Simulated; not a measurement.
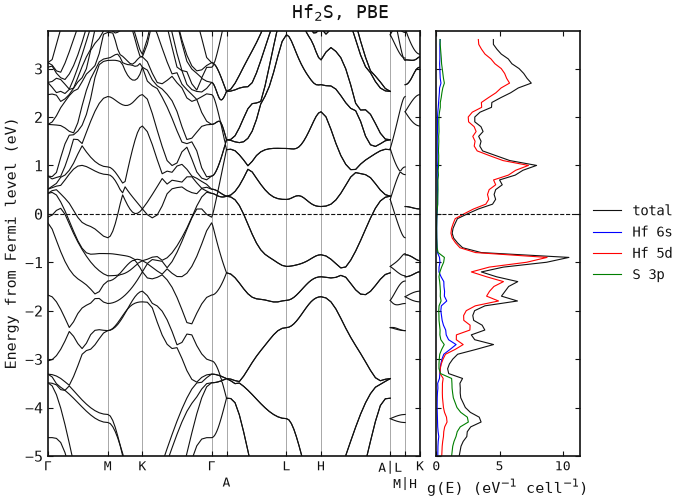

Band structure and density of states of Hf₂S, space group P6_3/mmc (No. 194), 6 atoms in the cell. Method: DFT PBE, scalar-relativistic, plane waves, PAW, no spin polarisation, 12×12×4 k mesh, 420 eV cutoff, Gaussian smearing of 0.1 eV. Energies are counted from the Fermi level. The partial curves are projected on Löwdin-orthogonalised atomic shells.

A metal: 3 bands cross the Fermi level along this path. The last band that the electron count would fill rises to 0.45 eV above the Fermi level between K and Γ, leaving holes there, and the next band dips to 0.49 eV below it at M, holding electrons: an overlap of 0.94 eV. At M the nearest levels lie 0.49 eV below and 0.81 eV above the Fermi level. The density of states at the Fermi level isn't well fixed here: it changes fast, and within 0.3 eV it runs from 1.3 to 4.7 per eV and cell.

Spin-orbit coupling is left out, which matters for Hf.

Timing: a run of the PBE single point behind this (6 atoms in its input) took 3.2 min on one thread of Intel Xeon Platinum 8175M (Skylake/Cascade Lake). The host was shared, and the program was a development build.
